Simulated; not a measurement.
Geometry relaxation of Zr16O31F (part 1 of 5)

- system: Zr16O31F (defect cell, 48 atoms in the cell)
- method: DFT PBE, scalar-relativistic, plane waves, PAW, spin-polarised

The structure derives from a Materials Project entry. It belongs to a series of runs on one base structure; here: F on a O site (a), charge +0, atoms relaxed at the host's cell.

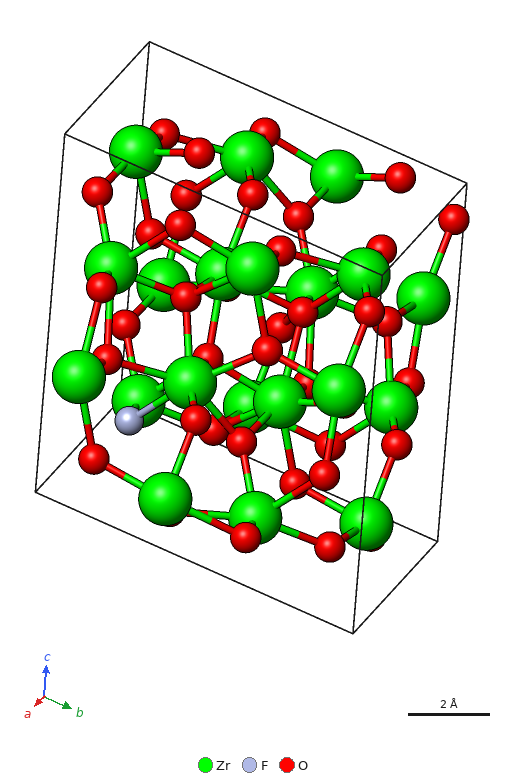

Figure 1. The structure as given in the input (ball-and-stick view of the cell of the calculation, seen slightly off an axis). An atom can appear more than once, as a periodic image. Near neighbours in the periodic cell (some may lie outside the picture): Zr has 1 F at 2.14 to 2.30 Å and 6 O at 2.04 to 2.30 Å; Zr has 7 O at 2.04 to 2.30 Å; F has 4 Zr at 2.14 to 2.30 Å; O has 4 Zr at 2.14 to 2.30 Å; O has 3 Zr at 2.04 to 2.18 Å.

## Key numbers

- outcome: converged
- electrons treated: 385
- free energy: −85422.5503 eV
- Fermi energy: 14.670 eV
- gap on the k-point mesh: none (metallic)
- net moment of the cell: 1.00 μB
- integrated absolute moment: 1.08 μB
- final volume: 556.72 Å³
- largest force (length of the vector) at the end: 0.027 eV/Å
- hardware: 4 threads of Intel Xeon @ 2.50GHz (Skylake/Cascade Lake), 12 GiB of memory available, shared host
- wall time: 7.2 min (CPU time 28 min)
- peak memory: 3.1 GiB

## Input
```yaml
crystal:
  lattice:
    - [5.3237934916, -5.0980965199, -5.1279674169]
    - [-5.3237934916, -5.0980965199, 5.1279674169]
    - [-5.3237934916, 5.0980965199, -5.1279674169]
  atoms:
    - { symbol: Zr, position: [0.2579322456, 0.117580248, 0.1097479897], spin: 0.167 }
    - { symbol: Zr, position: [0.7579322456, 0.117580248, 0.6097479897] }
    - { symbol: Zr, position: [0.7579322456, 0.617580248, 0.1097479897] }
    - { symbol: Zr, position: [0.2579322456, 0.617580248, 0.6097479897] }
    - { symbol: Zr, position: [0.4921677417, 0.1018157441, 0.8597479897], spin: 0.167 }
    - { symbol: Zr, position: [0.9921677417, 0.1018157441, 0.3597479897] }
    - { symbol: Zr, position: [0.9921677417, 0.6018157441, 0.8597479897] }
    - { symbol: Zr, position: [0.4921677417, 0.6018157441, 0.3597479897] }
    - { symbol: Zr, position: [0.7421677417, 0.882419752, 0.8903519976] }
    - { symbol: Zr, position: [0.2421677417, 0.882419752, 0.3903519976] }
    - { symbol: Zr, position: [0.2421677417, 0.382419752, 0.8903519976] }
    - { symbol: Zr, position: [0.7421677417, 0.382419752, 0.3903519976], spin: 0.167 }
    - { symbol: Zr, position: [0.5079322456, 0.8981842559, 0.1403519976], spin: 0.167 }
    - { symbol: Zr, position: [0.0079322456, 0.8981842559, 0.6403519976] }
    - { symbol: Zr, position: [0.0079322456, 0.3981842559, 0.1403519976] }
    - { symbol: Zr, position: [0.5079322456, 0.3981842559, 0.6403519976] }
    - { symbol: F, position: [0.5165552462, 0.1543020711, 0.1362523759], spin: 0.167 }
    - { symbol: O, position: [0.0165552462, 0.1543020711, 0.6362523759] }
    - { symbol: O, position: [0.0165552462, 0.6543020711, 0.1362523759] }
    - { symbol: O, position: [0.5165552462, 0.6543020711, 0.6362523759] }
    - { symbol: O, position: [0.23021893, 0.8502898993, 0.015464441], spin: 0.167 }
    - { symbol: O, position: [0.73021893, 0.8502898993, 0.515464441] }
    - { symbol: O, position: [0.73021893, 0.3502898993, 0.015464441] }
    - { symbol: O, position: [0.23021893, 0.3502898993, 0.515464441] }
    - { symbol: O, position: [0.6651745416, 0.0352455109, 0.765464441] }
    - { symbol: O, position: [0.1651745416, 0.0352455109, 0.265464441] }
    - { symbol: O, position: [0.1651745416, 0.5352455109, 0.765464441] }
    - { symbol: O, position: [0.6651745416, 0.5352455109, 0.265464441] }
    - { symbol: O, position: [0.4819503048, 0.8696971297, 0.8862523759] }
    - { symbol: O, position: [0.9819503048, 0.8696971297, 0.3862523759] }
    - { symbol: O, position: [0.9819503048, 0.3696971297, 0.8862523759] }
    - { symbol: O, position: [0.4819503048, 0.3696971297, 0.3862523759] }
    - { symbol: O, position: [0.48021893, 0.9647544891, 0.3799290307] }
    - { symbol: O, position: [0.98021893, 0.9647544891, 0.8799290307] }
    - { symbol: O, position: [0.98021893, 0.4647544891, 0.3799290307] }
    - { symbol: O, position: [0.48021893, 0.4647544891, 0.8799290307] }
    - { symbol: O, position: [0.7319503048, 0.8456979289, 0.1122531751] }
    - { symbol: O, position: [0.2319503048, 0.8456979289, 0.6122531751] }
    - { symbol: O, position: [0.2319503048, 0.3456979289, 0.1122531751] }
    - { symbol: O, position: [0.7319503048, 0.3456979289, 0.6122531751] }
    - { symbol: O, position: [0.9151745416, 0.1497101007, 0.1299290307] }
    - { symbol: O, position: [0.4151745416, 0.1497101007, 0.6299290307] }
    - { symbol: O, position: [0.4151745416, 0.6497101007, 0.1299290307] }
    - { symbol: O, position: [0.9151745416, 0.6497101007, 0.6299290307] }
    - { symbol: O, position: [0.7665552462, 0.1303028703, 0.3622531751] }
    - { symbol: O, position: [0.2665552462, 0.1303028703, 0.8622531751] }
    - { symbol: O, position: [0.2665552462, 0.6303028703, 0.3622531751] }
    - { symbol: O, position: [0.7665552462, 0.6303028703, 0.8622531751] }
  host:
    lattice:
      - [5.3237934916, 0.0, 0.0]
      - [0.0, 5.0980965199, 0.0]
      - [0.0, 0.0, 5.1279674169]
    atoms:
      - { symbol: Zr, position: [0.0306040079, 0.7342354961, 0.7499000127] }
      - { symbol: Zr, position: [0.5306040079, 0.2657645039, 0.7499000127] }
      - { symbol: Zr, position: [0.9693959921, 0.2657645039, 0.2499000127] }
      - { symbol: Zr, position: [0.4693959921, 0.7342354961, 0.2499000127] }
      - { symbol: O, position: [0.2260007992, 0.4653950586, 0.501494449] }
      - { symbol: O, position: [0.3644645898, 0.9349556116, 0.6046065283] }
      - { symbol: O, position: [0.8644645898, 0.0650443884, 0.6046065283] }
      - { symbol: O, position: [0.7260007992, 0.5346049414, 0.501494449] }
      - { symbol: O, position: [0.1355354102, 0.9349556116, 0.1046065283] }
      - { symbol: O, position: [0.7739992008, 0.5346049414, 0.001494449] }
      - { symbol: O, position: [0.6355354102, 0.0650443884, 0.1046065283] }
      - { symbol: O, position: [0.2739992008, 0.4653950586, 0.001494449] }
basis:
  ecutwfc: 420
  xc_grid: 2
kpoints:
  mp_grid: { grid: [2, 2, 2], shift: [0.5, 0.5, 0.5] }
hamiltonian:
  xc: pbe
scf:
  occupations: { method: gaussian, width: 0.01 }
output:
  forces: true
  stress: false
  eigenvalues: true
  populations: true
  charged_corrections:
    defect_position: [0.51655525, 0.15430207, 0.13625238]
    epsilon: [[24.1194, 0.0, 0.0], [0.0, 32.312, 0.0], [0.0, 0.0, 30.5093]]
  write_density: true
  write_potential: true
  elf: true
  volumetric_format: npy
magnetization:
  spin_polarized: true
relax:
  adjacent_minimum: "off"
  f_tol: 0.025
  max_steps: 45
```

Launched with:
```bash
dft run input.yaml --threads 4 --pin off --max-ram 10240MiB --backend cpu --events-out ev --progress --plain --runs-dir out
```

## Output
```
Engine: dft, x86_64-unknown-linux-gnu
Pseudopotentials: kind: paw
Pseudopotential: Zr, paw, valence charge 12, recommended cutoff 420 eV (normal), Zr.paw
Pseudopotential: F, paw, valence charge 7, recommended cutoff 420 eV (normal), F.paw
Pseudopotential: O, paw, valence charge 6, recommended cutoff 420 eV (normal), O.paw
Functional definition: PBE
  parameter kappa = 0.804
  parameter beta = 0.06672455060314922
  exchange = pbe_x(kappa = kappa, mu = beta*pi^2/3)
  correlation = pbe_c(beta = beta)
Crystal: 48 atoms, lattice volume = 556.717 Å³
Basis set: ecut = 420 eV, 10829 PW (Γ), exchange–correlation on 128×128×128 points (8 copies of the dense FFT grid, shifted against one another)
Bands: 242, of which v1, the nominal top of the filled ones, is band 193 counted from 1 (192 counted from 0)
Symmetry: 1 space group operations
Space group: P1 (ITA 1), of the structure as read, at distance tolerance 8.2e-5 Å
Magnetic group: BNS 1.1 (UNI 1), of the structure as read, at distance tolerance 8.2e-5 Å
k-points: 4 of 8 (time reversal used)
Non-local potential: Zr, projectors of the file, l = 0: 3, l = 1: 2, l = 2: 2, l = 3: 2
Non-local potential: F, projectors of the file, l = 0: 2, l = 1: 2, l = 2: 1
Non-local potential: O, projectors of the file, l = 0: 2, l = 1: 2, l = 2: 1
PAW form: soft (Blöchl's): semilocal exchange-correlation on the pseudo side does not see the compensation charge
PAW one-centre angular grid: Zr, 590 points (default); XC on 64 Gauss nodes
PAW one-centre angular grid: F, 110 points (default); XC on 64 Gauss nodes
PAW one-centre angular grid: O, 110 points (default); XC on 64 Gauss nodes
Initial density: superposition of atomic densities (chi_scale 0.1, normalization cell, long waves kept (reshape's long-wave potential 0.17 eV rms))
Starting moments: Σ|m| = 1.002 μB on 6 of 48 sites
Initial wavefunctions: pseudopotential atomic-orbital guess
Functional: x = pbe(κ = 0.804, μ = 0.2195149727645171), c = pbe(β = 0.06672455060314922)
SCF iter   1: F=—  HF=-85428.931433 eV  |F-HF|=—  |Δ(HF+E_count)|=         —  Δρ=4.50e-2 (↑4.50e-2 ↓4.17e-2)  dr2=5.19e1  dr2_m=5.52e-2  M=0.611 μB ∫|m|=0.689 μB  β_m=0.30  ethr=3.10e-3  ⟨swp⟩=4.8  Hψ=6905  notcnv=0  defer=138
Mixer restart at iter 1: flushing history
preconditioner: auto → Kerker (q_TF=auto, 2.566 Å⁻¹)  [metal: Δε(μ)=0.006 eV  Ē_g=11.235 eV  σ=0.010 eV  W_gap=0.31  n_scr=156 (ndim 8)  ℏωp=25.2 eV  f_vac=0.000  D(μ)=54.72/eV (n_scr^D=690)]
spin=Collinear: Kerker preconditioning applied to the charge; magnetization (m = ρ↑ − ρ↓) channel mixes plain (no charge-response kernel on spin).
SCF iter   2: F=—  HF=-85423.432660 eV  |F-HF|=—  |Δ(HF+E_count)|=    5.50e0  Δρ=2.43e-2 (↑2.43e-2 ↓2.27e-2)  dr2=2.06e1  dr2_m=3.49e-2  M=0.862 μB ∫|m|=0.912 μB  β_m=0.45  ethr=3.10e-3  ⟨swp⟩=2.0  Hψ=3318  notcnv=0  defer=338
preconditioner: auto → Resta (q_TF=auto, 2.566 Å⁻¹)  ε∞=6.1  [insulator: Δε(μ)=0.013 eV  Ē_g=11.141 eV  σ=0.010 eV  W_gap=0.62  n_scr=156 (ndim 8)  ℏωp=25.2 eV  f_vac=0.000  D(μ)=30.94/eV (n_scr^D=320)  ε∞_Penn≈6.1]
spin=Collinear: Resta preconditioning applied to the charge; magnetization (m = ρ↑ − ρ↓) channel mixes plain (no charge-response kernel on spin).
SCF iter   3: F=—  HF=-85421.693142 eV  |F-HF|=—  |Δ(HF+E_count)|=    1.74e0  Δρ=1.13e-2 (↑1.11e-2 ↓1.13e-2)  dr2=4.86e0  dr2_m=5.63e-3  M=0.996 μB ∫|m|=1.040 μB  β_m=0.66  ethr=3.10e-3  ⟨swp⟩=2.0  Hψ=3320  notcnv=0  defer=336
SCF iter   4: F=—  HF=-85421.678624 eV  |F-HF|=—  |Δ(HF+E_count)|=   1.45e-2  Δρ=4.73e-3 (↑4.73e-3 ↓3.43e-3)  dr2=3.34e-1  dr2_m=1.21e-2  M=0.856 μB ∫|m|=0.947 μB  β_m=0.80  ethr=1.26e-3  ⟨swp⟩=3.4  Hψ=3392  notcnv=0  defer=344
SCF iter   5: F=—  HF=-85421.825841 eV  |F-HF|=—  |Δ(HF+E_count)|=   1.47e-1  Δρ=2.34e-3 (↑2.34e-3 ↓2.01e-3)  dr2=9.14e-2  dr2_m=3.03e-3  M=1.000 μB ∫|m|=1.064 μB  β_m=0.83  ethr=8.68e-5  ⟨swp⟩=4.0  Hψ=3805  notcnv=0  defer=342
SCF iter   6: F=—  HF=-85421.835410 eV  |F-HF|=—  |Δ(HF+E_count)|=         —  Δρ=1.02e-3 (↑1.02e-3 ↓9.55e-4)  dr2=2.10e-2  dr2_m=1.64e-4  M=1.000 μB ∫|m|=1.076 μB  β_m=0.83  ethr=2.37e-5  ⟨swp⟩=3.2  Hψ=3278  notcnv=0  defer=343
Mixer restart at iter 6: flushing history
SCF iter   7: F=—  HF=-85421.839660 eV  |F-HF|=—  |Δ(HF+E_count)|=   4.25e-3  Δρ=9.03e-4 (↑9.03e-4 ↓9.01e-4)  dr2=1.49e-2  dr2_m=2.11e-5  M=1.000 μB ∫|m|=1.081 μB  β_m=0.67  ethr=5.45e-6  ⟨swp⟩=2.4  Hψ=3012  notcnv=0  defer=343
SCF iter   8: F=—  HF=-85421.836825 eV  |F-HF|=—  |Δ(HF+E_count)|=   2.84e-3  Δρ=1.98e-4 (↑1.98e-4 ↓1.85e-4)  dr2=1.22e-3  dr2_m=1.32e-5  M=1.000 μB ∫|m|=1.082 μB  β_m=0.84  ethr=3.87e-6  ⟨swp⟩=2.0  Hψ=3001  notcnv=0  defer=343
SCF iter   9: F=—  HF=-85421.837422 eV  |F-HF|=—  |Δ(HF+E_count)|=   5.97e-4  Δρ=6.73e-5 (↑6.73e-5 ↓5.93e-5)  dr2=1.25e-4  dr2_m=8.22e-7  M=1.000 μB ∫|m|=1.085 μB  β_m=0.90  ethr=3.17e-7  ⟨swp⟩=2.0  Hψ=3384  notcnv=0  defer=343
SCF iter  10: F=—  HF=-85421.837473 eV  |F-HF|=—  |Δ(HF+E_count)|=   5.09e-5  Δρ=6.00e-5 (↑6.00e-5 ↓5.96e-5)  dr2=6.48e-5  dr2_m=1.25e-7  M=1.000 μB ∫|m|=1.085 μB  β_m=0.73  ethr=3.24e-8  ⟨swp⟩=2.0  Hψ=3348  notcnv=0  defer=343
SCF iter  11: F=—  HF=-85421.837465 eV  |F-HF|=—  |Δ(HF+E_count)|=   7.57e-6  Δρ=1.69e-5 (↑1.69e-5 ↓1.10e-5)  dr2=3.65e-6  dr2_m=2.80e-7  M=1.000 μB ∫|m|=1.085 μB  β_m=0.72  ethr=4.06e-9  ⟨swp⟩=17.8  Hψ=16854  notcnv=0
SCF iter  12: F=—  HF=-85421.837465 eV  |F-HF|=—  |Δ(HF+E_count)|=   1.58e-7  Δρ=7.57e-6 (↑7.57e-6 ↓3.46e-6)  dr2=6.04e-7  dr2_m=7.70e-8  M=1.000 μB ∫|m|=1.085 μB  β_m=0.86  ethr=9.47e-10  ⟨swp⟩=8.9  Hψ=11888  notcnv=0
SCF iter  13: F=-85421.837465 eV  HF=-85421.837466 eV  |F-HF|=1.00e-7  |Δ(HF+E_count)|=   2.48e-7  Δρ=3.45e-6 (↑3.45e-6 ↓3.30e-6)  dr2=1.61e-7  dr2_m=2.25e-9  M=1.000 μB ∫|m|=1.085 μB  ethr=1.57e-10  ⟨swp⟩=9.0  Hψ=11595  notcnv=0
SCF 1 converged in 13 iterations: F = -85421.837465 eV  dr2 = 1.61e-7
  greatest PAW one-centre occupation: 0.995 electrons in one spin orbital (limit 2), on the Zr atom at site 0 (counted from 0), in its partial waves of l = 0
relax step   1: F+E_penalty+E_count = -85421.83746544 eV  Δ(F+E_penalty+E_count) = +0.000e0 eV  max|allowed force component| = 1.941e0 eV/Å  Δτ_max = 0.0000 Å  (13 SCF iters, dr2 threshold 1.56e-5 eV, accepted)
Initial density: handed on by an earlier stage of this run
Starting moments: Σ|m| = 1.002 μB on 6 of 48 sites; this step starts from the density that it was given
Initial wavefunctions: those handed on with the density
iter 1 solved again at ethr=9.77e-5 eV; its pass at ethr=3.10e-3 eV (dr2=3.76e-1 eV) is discarded
SCF iter   1: F=—  HF=-85422.407082 eV  |F-HF|=—  |Δ(HF+E_count)|=         —  Δρ=5.75e-3 (↑5.75e-3 ↓5.44e-3)  dr2=3.81e-1  dr2_m=1.07e-2  M=1.000 μB ∫|m|=1.071 μB  β_m=0.30  ethr=9.77e-5  ⟨swp⟩=1.8  Hψ=6661  notcnv=0  defer=340
preconditioner: auto → Kerker (q_TF=auto, 2.566 Å⁻¹)  [metal: Δε(μ)=0.005 eV  Ē_g=11.115 eV  σ=0.010 eV  W_gap=0.28  n_scr=156 (ndim 8)  ℏωp=25.1 eV  f_vac=0.005  D(μ)=31.58/eV (n_scr^D=320)]
spin=Collinear: Kerker preconditioning applied to the charge; magnetization (m = ρ↑ − ρ↓) channel mixes plain (no charge-response kernel on spin).
SCF iter   2: F=—  HF=-85422.378518 eV  |F-HF|=—  |Δ(HF+E_count)|=   2.86e-2  Δρ=4.15e-3 (↑4.15e-3 ↓3.84e-3)  dr2=2.04e-1  dr2_m=6.39e-3  M=1.000 μB ∫|m|=1.071 μB  β_m=0.65  ethr=9.77e-5  ⟨swp⟩=1.9  Hψ=1955  notcnv=0  defer=341
SCF iter   3: F=—  HF=-85422.366066 eV  |F-HF|=—  |Δ(HF+E_count)|=   1.25e-2  Δρ=1.03e-3 (↑1.03e-3 ↓7.99e-4)  dr2=3.51e-2  dr2_m=4.14e-4  M=1.000 μB ∫|m|=1.074 μB  β_m=0.67  ethr=5.30e-5  ⟨swp⟩=2.0  Hψ=3403  notcnv=0  defer=341
preconditioner: auto → Resta (q_TF=auto, 2.566 Å⁻¹)  ε∞=6.1  [insulator: Δε(μ)=0.011 eV  Ē_g=11.126 eV  σ=0.010 eV  W_gap=0.58  n_scr=156 (ndim 8)  ℏωp=25.1 eV  f_vac=0.004  D(μ)=22.06/eV (n_scr^D=184)  ε∞_Penn≈6.1]
spin=Collinear: Resta preconditioning applied to the charge; magnetization (m = ρ↑ − ρ↓) channel mixes plain (no charge-response kernel on spin).
SCF iter   4: F=—  HF=-85422.361351 eV  |F-HF|=—  |Δ(HF+E_count)|=   4.72e-3  Δρ=4.29e-4 (↑4.29e-4 ↓3.59e-4)  dr2=6.44e-3  dr2_m=4.89e-5  M=1.000 μB ∫|m|=1.077 μB  β_m=0.84  ethr=9.11e-6  ⟨swp⟩=2.1  Hψ=2768  notcnv=0  defer=341
SCF iter   5: F=—  HF=-85422.360470 eV  |F-HF|=—  |Δ(HF+E_count)|=   8.81e-4  Δρ=1.78e-4 (↑1.78e-4 ↓1.48e-4)  dr2=6.37e-4  dr2_m=1.44e-5  M=1.000 μB ∫|m|=1.079 μB  β_m=0.86  ethr=1.67e-6  ⟨swp⟩=2.0  Hψ=2763  notcnv=0  defer=341
SCF iter   6: F=—  HF=-85422.361226 eV  |F-HF|=—  |Δ(HF+E_count)|=   7.56e-4  Δρ=1.63e-4 (↑1.63e-4 ↓1.11e-4)  dr2=5.03e-4  dr2_m=1.78e-5  M=1.000 μB ∫|m|=1.080 μB  β_m=0.87  ethr=1.65e-7  ⟨swp⟩=2.0  Hψ=3625  notcnv=0  defer=341
SCF iter   7: F=—  HF=-85422.361337 eV  |F-HF|=—  |Δ(HF+E_count)|=   1.11e-4  Δρ=7.71e-5 (↑7.71e-5 ↓3.51e-5)  dr2=1.16e-4  dr2_m=5.35e-6  M=1.000 μB ∫|m|=1.080 μB  β_m=0.93  ethr=1.31e-7  ⟨swp⟩=2.0  Hψ=3483  notcnv=0  defer=342
SCF iter   8: F=—  HF=-85422.361348 eV  |F-HF|=—  |Δ(HF+E_count)|=   1.18e-5  Δρ=2.76e-5 (↑2.76e-5 ↓2.40e-5)  dr2=1.50e-5  dr2_m=1.60e-7  M=1.000 μB ∫|m|=1.080 μB  β_m=0.95  ethr=3.01e-8  ⟨swp⟩=2.0  Hψ=3481  notcnv=0  defer=343
iter 9 did not close the SCF: its close was put off for a magnetic moment that had not settled (scf_convergence_deferred on its scf_iter line)
SCF iter   9: F=-85422.361338 eV  HF=-85422.361353 eV  |F-HF|=1.49e-5  |Δ(HF+E_count)|=   4.13e-6  Δρ=3.02e-5 (↑3.02e-5 ↓2.03e-5)  dr2=1.76e-5  dr2_m=5.22e-7  M=1.000 μB ∫|m|=1.079 μB  β_m=0.79  ethr=3.91e-9  ⟨swp⟩=14.0  Hψ=16306  notcnv=0
SCF iter  10: F=-85422.361344 eV  HF=-85422.361351 eV  |F-HF|=6.26e-6  |Δ(HF+E_count)|=   1.86e-6  Δρ=1.86e-5 (↑1.86e-5 ↓4.81e-6)  dr2=7.64e-6  dr2_m=3.52e-7  M=1.000 μB ∫|m|=1.079 μB  ethr=3.91e-9  ⟨swp⟩=6.9  Hψ=12075  notcnv=0
SCF 2 converged in 10 iterations: F = -85422.361344 eV  dr2 = 7.64e-6
[... from here on the iterations of each SCF are left out, up to the last one ...]
relax step   2: F+E_penalty+E_count = -85422.36134444 eV  Δ(F+E_penalty+E_count) = -5.239e-1 eV  max|allowed force component| = 6.678e-1 eV/Å  Δτ_max = 0.1667 Å  (10 SCF iters, dr2 threshold 1.00e-4 eV, accepted)
[... from here on the SCF iterations and repeated set-up lines of each step are left out, up to the last step ...]
SCF 3 converged in 8 iterations: F = -85422.509258 eV  dr2 = 3.73e-6
relax step   3: F+E_penalty+E_count = -85422.50925794 eV  Δ(F+E_penalty+E_count) = -1.479e-1 eV  max|allowed force component| = 2.130e-1 eV/Å  Δτ_max = 0.0389 Å  (8 SCF iters, dr2 threshold 2.79e-5 eV, accepted)
SCF 4 converged in 10 iterations: F = -85422.528742 eV  dr2 = 5.78e-7
relax step   4: F+E_penalty+E_count = -85422.52874156 eV  Δ(F+E_penalty+E_count) = -1.948e-2 eV  max|allowed force component| = 2.054e-1 eV/Å  Δτ_max = 0.0755 Å  (10 SCF iters, dr2 threshold 4.62e-6 eV, accepted)
SCF 5 converged in 8 iterations: F = -85422.548306 eV  dr2 = 8.86e-7
relax step   5: F+E_penalty+E_count = -85422.54830640 eV  Δ(F+E_penalty+E_count) = -1.956e-2 eV  max|allowed force component| = 5.162e-2 eV/Å  Δτ_max = 0.0246 Å  (8 SCF iters, dr2 threshold 4.29e-6 eV, accepted)
```
